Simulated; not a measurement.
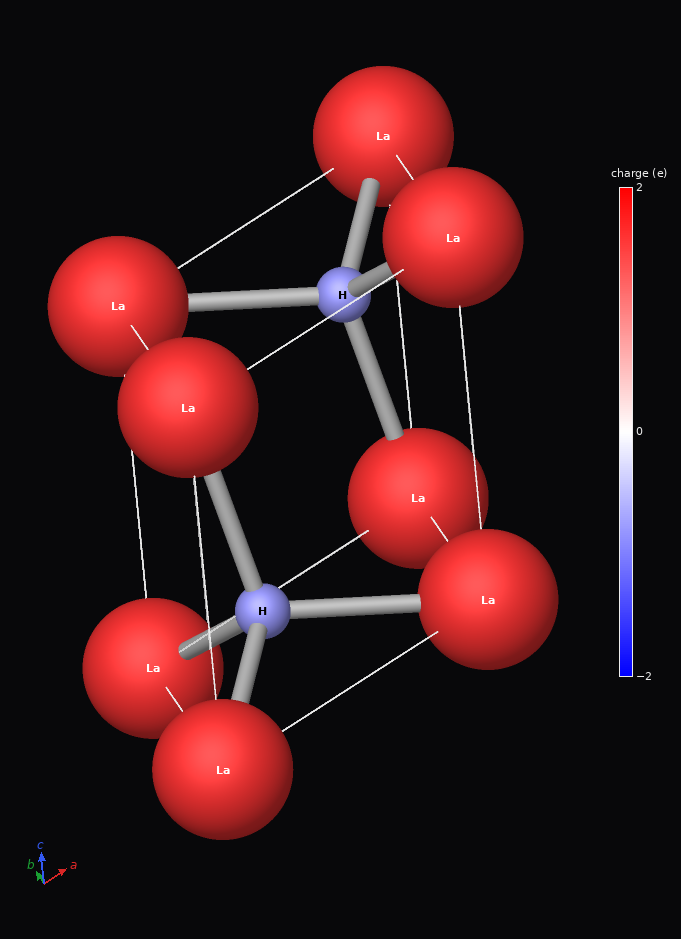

Ball-and-stick drawing of the structure, looking slightly off an axis. Thin lines show the simulation cell, with boundary atoms drawn in all their periodic places. The atoms of this LaH$_{2}$ cell are coloured by their Bader charge.

Setup: DFT, PAW plane waves, r2SCAN; 500 eV cutoff, 10×10×10 k-mesh, Fermi-Dirac smearing of 0.1 eV, no spin polarisation.

### What do the colours say about charge transfer?

Most positive: La; most negative: H. Charges: about La +1.6 e; H -0.8 e.

Shown is a structure as deposited in the Crystallography Open Database, scaled to 102.1 % of the listed volume, as it stood before any relaxation. It went into a calculation with the program.

The run behind this (3 atoms in its input) needed 14 s on one thread (processor not recorded). The program was a development build.
